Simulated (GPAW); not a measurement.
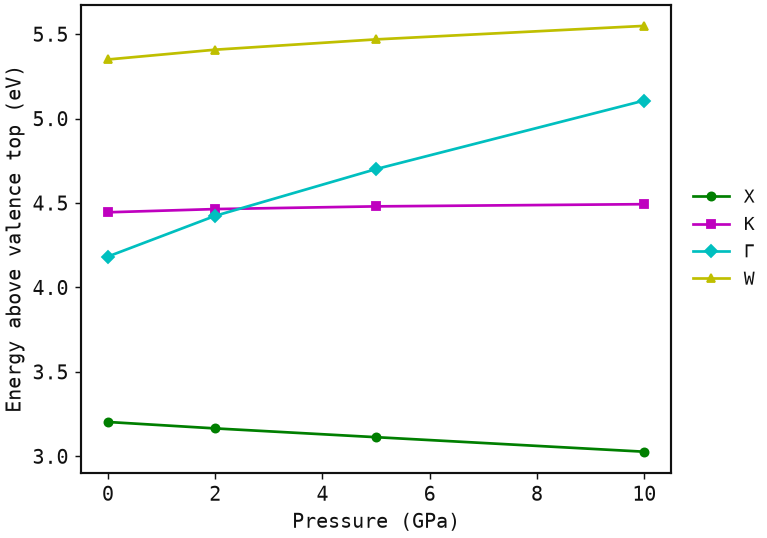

Lowest conduction level at each named k point, counted from the valence-band top at Γ.

System: antifluorite-type Li2S, space group Fm-3m, 3 atoms in the primitive cell. Cell and atoms are relaxed at each pressure; at 0 GPa, cubic a = 5.663 Å. Level of theory: PBEsol, PAW data sets generated in the run's folder for this functional, no spin polarisation, no spin-orbit coupling, 8×8×8 k mesh, 800 eV cutoff, Fermi-Dirac smearing of 0.05 eV; code GPAW.

Question: How does each level move from 0 GPa to 10 GPa?

Answer: X falls by 0.17 eV, K rises by 0.05 eV, Γ rises by 0.93 eV and W rises by 0.20 eV.

Question: What are the pressure coefficients?

Answer: Straight lines through the points have slopes of −18 at X, +5 at K, +91 at Γ and +19 at W (meV per GPa). The points bend away from straight lines by up to 0.03 eV, so these are means over the range.

Question: Which of these conduction levels is lowest, and does that change?

Answer: The lowest is the one at X, over the whole range, so among these points the gap stays indirect.

The values:
| pressure | X (eV) | K (eV) | Γ (eV) | W (eV) | volume (Å³/atom) |
| --- | --- | --- | --- | --- | --- |
| 0 GPa | 3.20 | 4.45 | 4.18 | 5.35 | 15.13 |
| 2 GPa | 3.17 | 4.46 | 4.42 | 5.41 | 14.45 |
| 5 GPa | 3.11 | 4.48 | 4.70 | 5.47 | 13.73 |
| 10 GPa | 3.03 | 4.49 | 5.11 | 5.55 | 12.80 |

Later steps reuse the first step's grids. LDA, GGA and most meta-GGA functionals understate gaps.

Cost: 4 timed runs behind this (PBEsol cell relaxation; inputs of 3 atoms) took 42 to 58 s of wall time each, on one thread of Arm Neoverse V2. The hosts were shared with other jobs, which can slow a run.
